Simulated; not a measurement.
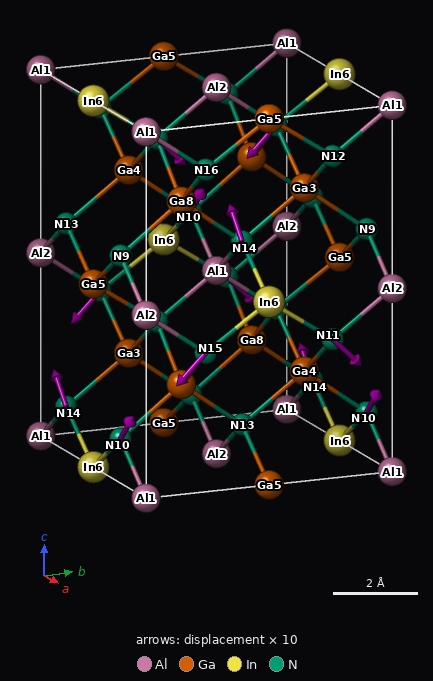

A relaxation of a crystal of Al2InGa5N8 (set up in I-4m2). The starting structure is drawn; purple arrows show the displacements, 10 times their true length.

The picture is a ball-and-stick view of the conventional cell (2 times the calculation's cell), seen slightly off an axis. Lengths and directions refer to the drawn axes.

Case: 1 of 6 Ga sites taken by In, cell and atoms relaxed.

Computed with DFT r2SCAN, scalar-relativistic, plane waves, PAW.

Input file:
```yaml
crystal:
  lattice:
    - [-4.5267161061, 4.5267161061, 0.0]
    - [0.0, 4.5267161061, -4.5267161061]
    - [-4.5267161061, 0.0, -4.5267161061]
  atoms:
    - { symbol: Al, position: [0.0, 0.0, 0.0] }
    - { symbol: Al, position: [0.5, 0.5, 0.5] }
    - { symbol: Ga, position: [0.5, 0.0, 0.0] }
    - { symbol: Ga, position: [0.0, 0.5, 0.5] }
    - { symbol: Ga, position: [0.0, 0.0, 0.5] }
    - { symbol: In, position: [0.5, 0.5, 0.0] }
    - { symbol: Ga, position: [0.0, 0.5, 0.0] }
    - { symbol: Ga, position: [0.5, 0.0, 0.5] }
    - { symbol: "N", position: [0.6210228127, 0.1369315618, 0.6210228127] }
    - { symbol: "N", position: [0.1210228127, 0.6369315618, 0.1210228127] }
    - { symbol: "N", position: [0.6210228127, 0.6210228127, 0.6210228127] }
    - { symbol: "N", position: [0.1210228127, 0.1210228127, 0.1210228127] }
    - { symbol: "N", position: [0.1369315618, 0.6210228127, 0.6210228127] }
    - { symbol: "N", position: [0.6369315618, 0.1210228127, 0.1210228127] }
    - { symbol: "N", position: [0.6210228127, 0.6210228127, 0.1369315618] }
    - { symbol: "N", position: [0.1210228127, 0.1210228127, 0.6369315618] }
basis:
  ecutwfc: 500
kpoints:
  mp_grid: { grid: [6, 6, 6] }
hamiltonian:
  xc: r2scan
scf:
  occupations: { method: gaussian, width: 0.02 }
output:
  forces: true
  stress: true
  eigenvalues: true
relax:
  adjacent_minimum: "off"
  f_tol: 0.015
  max_steps: 60
  cell: { stress_tol: 0.15 }
```

Command:
```bash
dft run input.yaml --threads 2 --pin off --max-ram 5120MiB --backend cpu --events-out ev --progress --plain --runs-dir out
```

Q: Which element moves most?

A: Nitrogen: up to 0.11 Å, against 0.01 Å for gallium.

Q: Describe the change and its energy.

A: The largest moves relative to the cell, 0.11 Å, are those of N10, N11, N14 and N15. N11 goes along [0 3 −2]. By element the largest moves are N 0.11 Å, Ga 0.01 Å, Al 0.01 Å. In stays in place. Cell: a = b 6.402 → 6.408 Å (+0.1 %), c 9.053 → 9.056 Å (0.0 %). Volume +0.2 %. Among the contacts that change: In6–N10 1.982 → 2.089 Å, Ga3–N14 1.982 → 1.938 Å, Al1–N12 1.898 → 1.924 Å, Al1–N10 1.898 → 1.878 Å. Bond angles that change, for instance: N10–Al1–N14 109.5° → 103.4°, N11–Ga8–N14 107.8° → 102.4°, Al1–N14–In6 111.2° → 107.6°. The space group stays I-4m2 (No. 119). After 4 accepted moves (5 points after the start) the energy has fallen by 44.3 meV per atom. The largest force component goes from 2.2 to 0.007 eV/Å. Pressure: 2.09 GPa at the start and 0.00 GPa at the end. The SCF was repeated once at an unchanged geometry on a basis and grid sized afresh for the cell, which shifted the energy by less than 0.05 meV per atom at most. The run took 4.8 min on 2 threads of Arm Neoverse V1, with other jobs on the host, peak memory 1.2 GiB.
